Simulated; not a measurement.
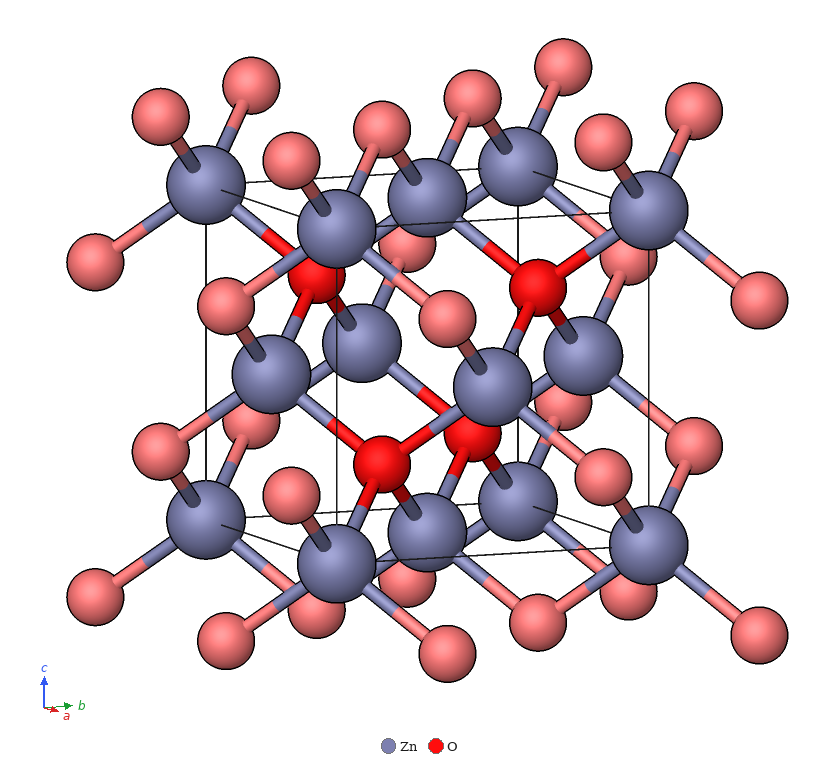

The figure gives a ball-and-stick picture of the atoms, viewed slightly off an axis. The frame is the conventional unit cell; atoms at its boundary are shown with their periodic copies. Bonded atoms from the next cells complete the picture, in fainter colours.

ZnO, space group F-43m (No. 216), a = 4.55 Å, b = 4.55 Å, c = 4.55 Å, α = 90.00°, β = 90.00°, γ = 90.00°.

The calculation used DFT PBEsol, scalar-relativistic, plane waves, PAW, with a basis cut at 420 eV, k-points about 0.17 Å⁻¹ apart, Gaussian smearing of 0.02 eV, no spin polarisation.

How large a gap does the method give, if there is one?

A semiconductor at this level, with a gap of 0.60 eV on the k-mesh (the true edges may lie between mesh points, so the gap can be somewhat smaller).

The structure was taken from a structure listed in the Materials Project, with elements exchanged, so it need not be a known form of the compound. A relaxation with the program, DFT PBEsol, scalar-relativistic, plane waves, PAW gave the geometry drawn.

The PBEsol cell relaxation behind this (2 atoms in its input) took 5.3 s (wall time) on one thread of AMD EPYC 7R43 (Zen 3), with a peak memory of 0.4 GiB. The command was `dft run input.yaml --threads 1 --pin off --max-ram 2560MiB --backend cpu --events-out ev --progress --plain --runs-dir out`. The host was shared, and the program was a development build.
